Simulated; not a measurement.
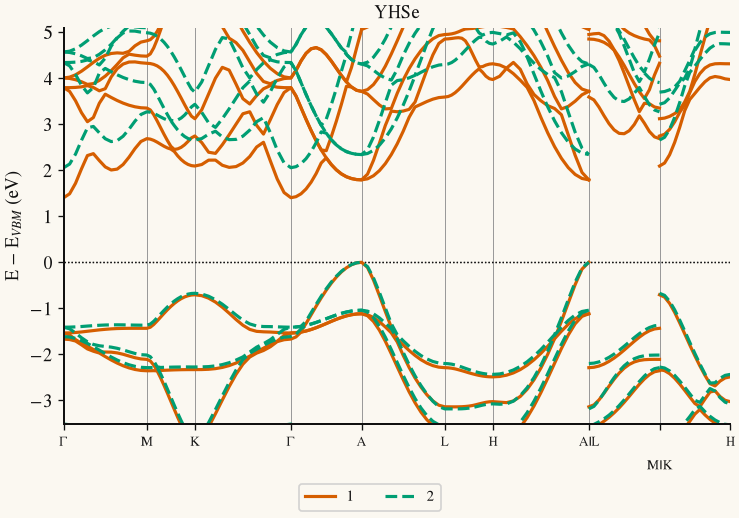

Band structures of YHSe, space group P-6m2 (No. 187), 3 atoms in the cell (a = 3.841 Å, c = 3.916 Å (hexagonal axes)), by two methods on the same cell. Each is counted from its own valence-band top.

Which curve is which? The methods: PBEsol, r2SCAN.

1 is PBEsol; 2 is r2SCAN. PBEsol gives a gap of 1.40 eV along the path and r2SCAN gives a gap of 2.05 eV along the path.

Settings. PBEsol: built-in PAW, no spin polarisation, no spin-orbit coupling, 5×5×4 k mesh, 420 eV cutoff, Fermi-Dirac smearing of 0.05 eV. r2SCAN: built-in PAW, no spin polarisation, no spin-orbit coupling, 5×5×4 k mesh, 500 eV cutoff, Fermi-Dirac smearing of 0.05 eV.

Spin-orbit coupling is left out, which matters for Se. The PAW data sets were made with another functional. LDA, GGA and most meta-GGA functionals understate gaps. The cell comes from a database of computed structures, and whether it is the stable form of this composition wasn't checked.

Wall time of the runs with 3 atoms in the input: PBEsol band structure, 3.9 s; r2SCAN band structure, 8 s. They ran on 2 threads of Arm Neoverse V1. This isn't a like-for-like benchmark. The hosts were shared, and the program was a development build.
